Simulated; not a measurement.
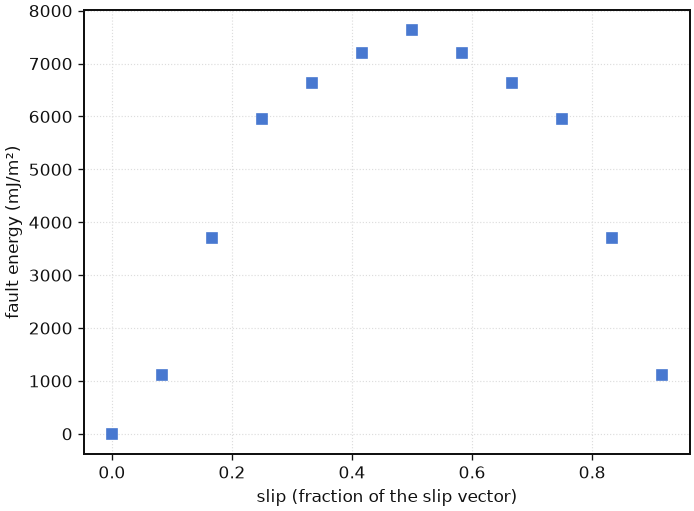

Plotted: fault energy against slip for SiC, space group P6_3mc (No. 186).

Structure:
```
CELL_PARAMETERS angstrom
1.53760 -2.66320 0.00000
0.00000 0.00000 -5.04817
9.22559 5.32639 0.00000
ATOMIC_POSITIONS crystal
Si 0.50000 0.99540 0.83333
Si 0.00000 0.99540 0.08333
Si 0.50000 0.99540 0.33333
Si 0.00000 0.99540 0.58333
Si 0.00000 0.49540 0.91667
Si 0.50000 0.49540 0.16667
Si 0.00000 0.49540 0.41667
Si 0.50000 0.49540 0.66667
C 0.50000 0.61960 0.83333
C 0.00000 0.61960 0.08333
C 0.50000 0.61960 0.33333
C 0.00000 0.61960 0.58333
C 0.00000 0.11960 0.91667
C 0.50000 0.11960 0.16667
C 0.00000 0.11960 0.41667
C 0.50000 0.11960 0.66667
```

Computed with an electronic-structure code: rigid slide of a crystal across a plane by tilting cell vector c, one fault a cell, unrelaxed, by plane-wave density functional theory with PAW datasets, free energies less that of the undisturbed cell; scalar-relativistic. Level: r2SCAN, no spin polarisation.

- wave cutoff: 500 eV
- k mesh: 7×5×2
- occupations: Gaussian
- smearing width: 0.05 eV
- k shift: (0, 0, 0) (mesh steps)
- start: relaxed
- height of the cut: 0 (fraction of cell vector c)
- slip vector: (1, -1) (multiples of cell vectors a and b)

The points at slip 0.5833, 0.6667, 0.75, 0.8333 and 0.9167 follow from computed ones by symmetry.

From this curve and the settings, what does the calculation give for the shear traction and gap on the k mesh at the same points?

The shear traction goes from 0 GPa at slip 0.0000 to −42 GPa at 0.9167, not monotonically, with a high of 57 GPa at 0.1667 and a low of −57 GPa at 0.8333. The gap on the k mesh is closed at 7 of the 12 points and is largest, 2.736 eV, at 0.0000.

| slip (fraction of the slip vector) | shear traction (GPa) | gap on the k mesh (eV) |
| --- | --- | --- |
| 0.0000 | 0 | 2.736 |
| 0.0833 | 42 | 2.401 |
| 0.1667 | 57 | 0.982 |
| 0.2500 | 26 | 0.000 |
| 0.3333 | 9 | 0.000 |
| 0.4167 | 14 | 0.000 |
| 0.5000 | 0 | 0.000 |
| 0.5833 | −14 | 0.000 |
| 0.6667 | −9 | 0.000 |
| 0.7500 | −26 | 0.000 |
| 0.8333 | −57 | 0.982 |
| 0.9167 | −42 | 2.401 |

Limits of the calculation: gap closes along the scan on a mesh chosen for the insulator; odd k mesh can miss points on the zone edge.

Timing: 7 of the runs behind this (r2SCAN single point; inputs of 16 atoms) took 24 to 39 s of wall time each (median 27 s), on 2 threads of Arm Neoverse V2. Launch command: `dft run input.yaml --threads 2 --pin off --max-ram 5120MiB --backend cpu --events-out ev --progress --plain --runs-dir out`. The hosts were shared, so the times are rough. The program was a development build.
